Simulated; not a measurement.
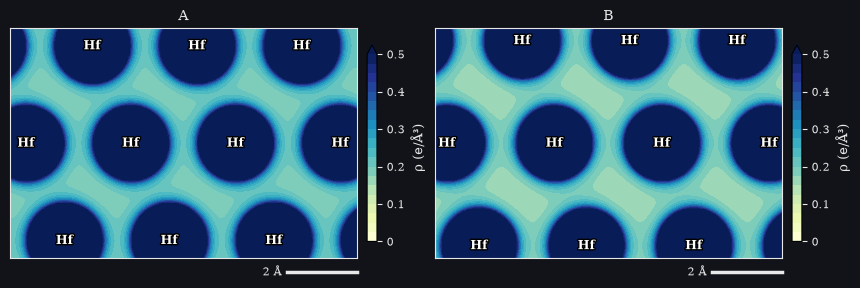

Hf. The valence electron density of two cells that differ in size and shape, on the (101) plane of each (indices in the axes of the calculation cell), at one length scale and on one colour scale: B has 22.4 Å³ an atom and A 20.7.

Level of theory: DFT LDA, scalar-relativistic, plane waves, PAW.

In a PAW calculation such maps are meaningful between the atoms, not at the nuclei.

The larger cell:

```
Hf
1.0
     0.00000    2.47909    1.82040
     2.47909    0.00000    1.82040
     2.47909    2.47909    0.00000
Hf
1
Direct
  0.00000 0.00000 0.00000
```

The smaller cell: a = 2.998 Å, b = 2.998 Å, c = 3.506 Å, α = 54.21°, β = 54.21°, γ = 71.58°.

What changes from the larger cell to the smaller?

From the larger cell to the smaller, the shortest Hf–Hf contact goes from 3.08 to 3.00 Å, and the density at its midpoint from 0.2 to 0.22 e/Å³; the pressure goes from −9 to −1.6 GPa.

Cost: two timed runs behind this (LDA single point) took 16 s of wall time each, on one thread of Arm Neoverse V2. Launch command: `dft run input.yaml --threads 1 --pin off --max-ram 2048MiB --backend cpu --events-out ev --progress --plain --runs-dir out`. The hosts were shared, and the program was a development build.
